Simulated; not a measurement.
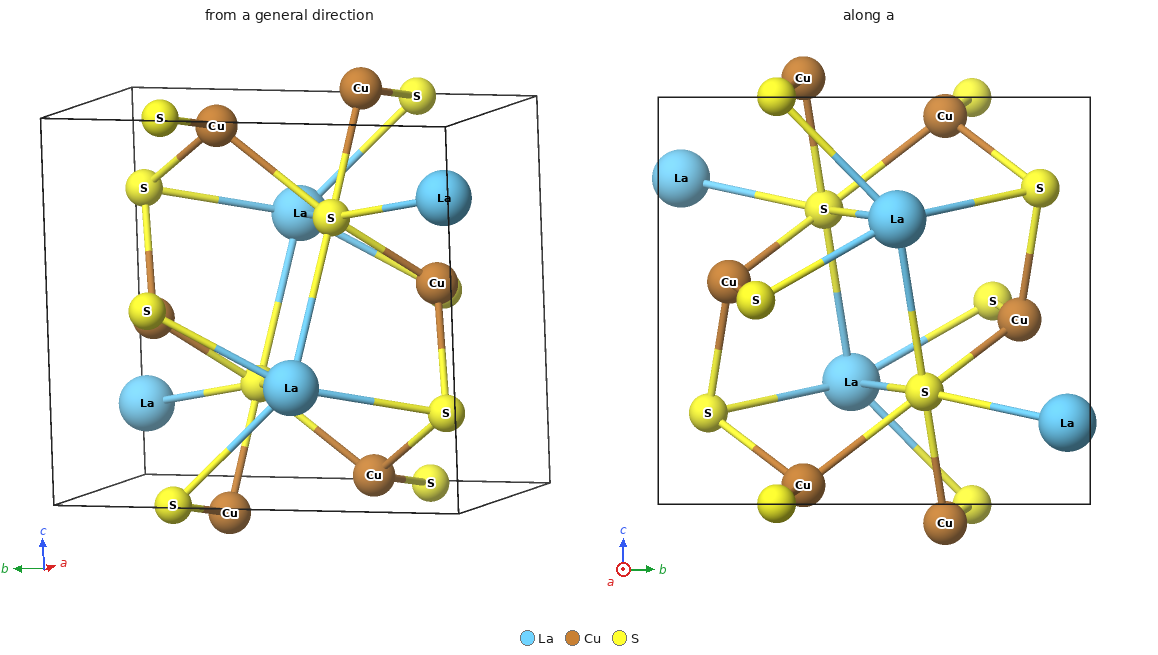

Ball-and-stick drawing of the structure, looking from a general direction and along the a axis. The edges of the conventional unit cell are marked.

Cell parameters: a = 6.59 Å, b = 7.30 Å, c = 6.94 Å, α = 90.00°, β = 97.93°, γ = 90.00°.

What is the formula unit?

Answer. LaCuS2. The cell holds 4 La, 4 Cu, 8 S, counting shared atoms by their share.

What is the Hermann-Mauguin symbol of the space group?

Answer. P2_1/c (No. 14), with La on 4e, Cu on 4e, S on 4e and S on 4e.

Does the bonding give isolated units, chains, sheets or a framework?

Answer. The bonds build a three-dimensional framework.

Provenance: a structure listed in the Materials Project. Earlier steps of the study may have refined or changed the cell and positions. It went into a calculation with the program.

Time and hardware: the run behind this (16 atoms in its input) took 37 s on one thread of AMD EPYC 9R45 (Zen 5). The host was shared, so the time is rough. The program was a development build.
